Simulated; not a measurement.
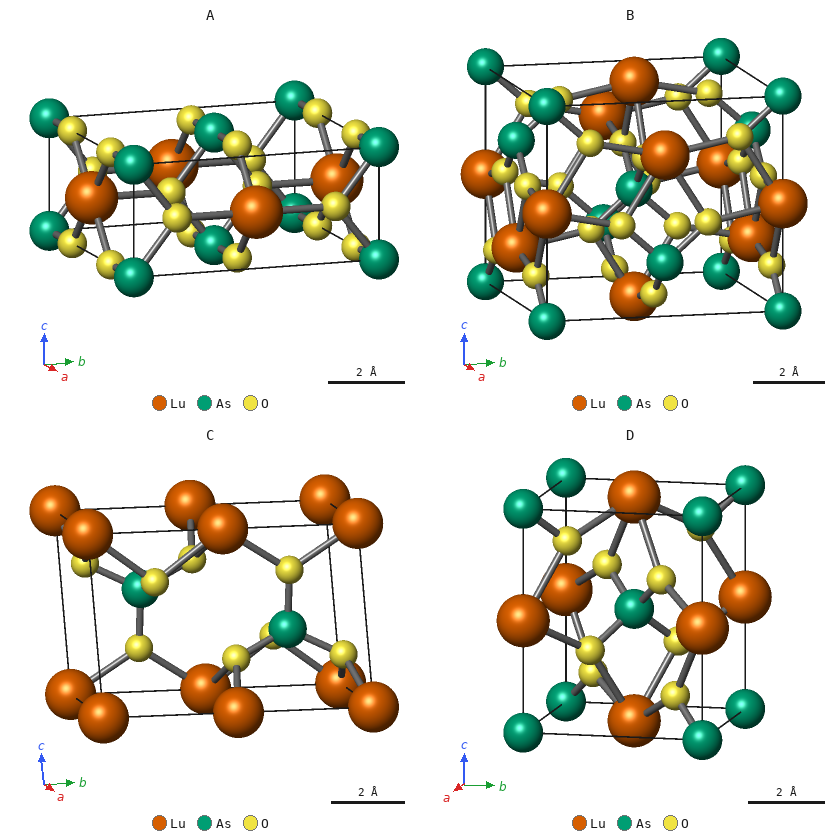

Four structures of LuAsO₄, each relaxed to rest (conventional cells in solid outline, small ones repeated, each panel with its own scale). Method: DFT, PBEsol, plane waves, PAW, without spin polarisation.

Name the structure in each panel.

Answer. A: 12 atoms a cell on a base-centred orthorhombic lattice, Cmmm; B: 24 atoms a cell on a body-centred tetragonal lattice, I4_1/amd; C: 12 atoms a cell on a primitive monoclinic lattice, P2_1/m; D: 12 atoms a cell on a body-centred tetragonal lattice, I-42m.

Rank them by energy, lowest first.

Answer. B, then C (+90 meV/atom), D (+137 meV/atom) and A (+260 meV/atom), energies at zero smearing.

Collect the results in a table.

Answer.
| panel | structure | E − E(lowest) (meV/atom) | volume (Å³/atom) | gap (eV) |
| --- | --- | --- | --- | --- |
| B | I4_1/amd | 0 | 12.5 | 3.82 |
| C | P2_1/m | 90 | 12.2 | 2.68 |
| D | I-42m | 137 | 12.1 | 3.34 |
| A | Cmmm | 260 | 11.5 | 0.54 |

Some of these may be structure types tried for this composition rather than known phases, and the most stable form need not be among them. Gaps are taken on the k-mesh or band path of each run.

Time and hardware: 4 timed runs behind this (PBEsol relaxation; inputs of 12 atoms) took 19 to 88 s of wall time each, on one NVIDIA H100 GPU, with 2 threads of AMD EPYC 7R13 (Zen 3). The hosts were shared, so the times are rough. The program was a development build.
